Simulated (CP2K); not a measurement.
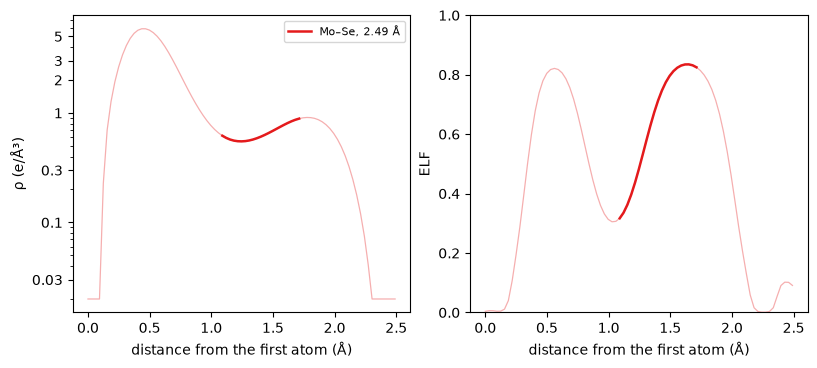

Figure. MoSe₂. Valence electron density and ELF along straight lines between neighbouring atoms. Thin, pale parts lie inside the atomic spheres.

Space group P6₃/mmc; not relaxed (largest force 1.2 eV/Å); computed pressure about 6 GPa in this cell.

Theory: Kohn-Sham DFT of a periodic cell, PBEsol, GTH-PBE with UZH-TZVP basis (CP2K).

Core electrons are replaced by pseudopotentials, and the valence fields are smoothed inside the atomic spheres.

Q: What can be read from the curves?

A: Mo–Se (2.49 Å): ρ is about 0.55 e/Å³ halfway; the ELF is about 0.50 at the midpoint.

The PBEsol single point behind this (6 atoms in its input) needed 22 s of wall time on 4 MPI ranks of AMD EPYC 9R45 (Zen 5). The host was shared with other jobs.
